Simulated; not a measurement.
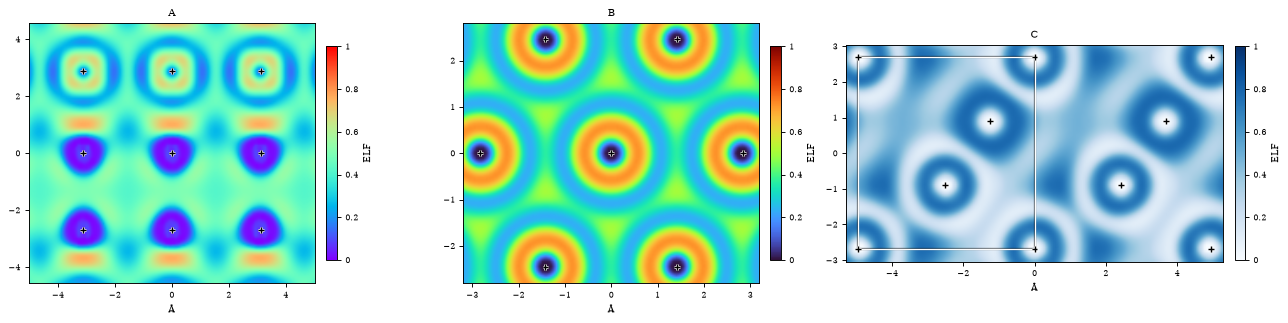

The ELF of 3 systems, each on a plane through atoms (crosses mark nuclei in the plane).

These are results of an electronic-structure code, DFT r2SCAN, scalar-relativistic, plane waves, PAW, not measurements.

System 1: Al₂Ru, the (010) plane of the conventional cell. Space group I4/mmm; a cell that goes back to a database of computed crystals (as listed there, or changed since), not necessarily the ambient phase; computed without spin polarisation.

```xyz
6
Lattice="3.1218 0.0000 0.0000 0.0000 3.1218 0.0000 0.0000 0.0000 8.4450" Properties=species:S:1:pos:R:3 pbc="T T T"
Al    0.0000    0.0000    5.5660
Al    1.5609    1.5609    1.3435
Al    0.0000    0.0000    2.8790
Al    1.5609    1.5609    7.1015
Ru    0.0000    0.0000    0.0000
Ru    1.5609    1.5609    4.2225
```

System 2: Ta₂C, the (110) plane of the conventional cell. Space group P-3m1.

```xyz
3
Lattice="3.1102 0.0000 0.0000 -1.5551 2.6935 0.0000 0.0000 0.0000 4.9423" Properties=species:S:1:pos:R:3 pbc="T T T"
Ta    0.0000    1.7957    1.2532
Ta    1.5551    0.8978    3.6891
C     0.0000    0.0000    0.0000
```

System 3: W, the (111) plane of the conventional cell. Space group Fm-3m.

Which map belongs to which system?

Answer. Panel A is system 1, Al₂Ru: the plane holds Al and Ru. Al–Al (2.69 Å): the ELF is about 0.50 at the midpoint. Panel B is system 3, W: the plane holds W. W–W (2.84 Å): the ELF is about 0.35 at the midpoint. Panel C is system 2, Ta₂C: the plane holds Ta and C. Ta–C (2.19 Å): the ELF peaks at about 0.75 in the valence shell of C, 0.7 Å from its nucleus, and is about 0.25 at the midpoint.

Wall time of the runs: r2SCAN cell relaxation (2 runs), 15 s to 2.2 min each; r2SCAN single point (3 atoms), 1.7 min. They ran on one thread of various AMD EPYC, Arm Neoverse and Intel Xeon processors. Launch command: `dft run input.yaml --threads 1 --pin off --max-ram 2560MiB --backend cpu --events-out ev --progress --plain --runs-dir out`. This isn't a like-for-like benchmark. The hosts were shared, so the times are rough. The program was a development build.
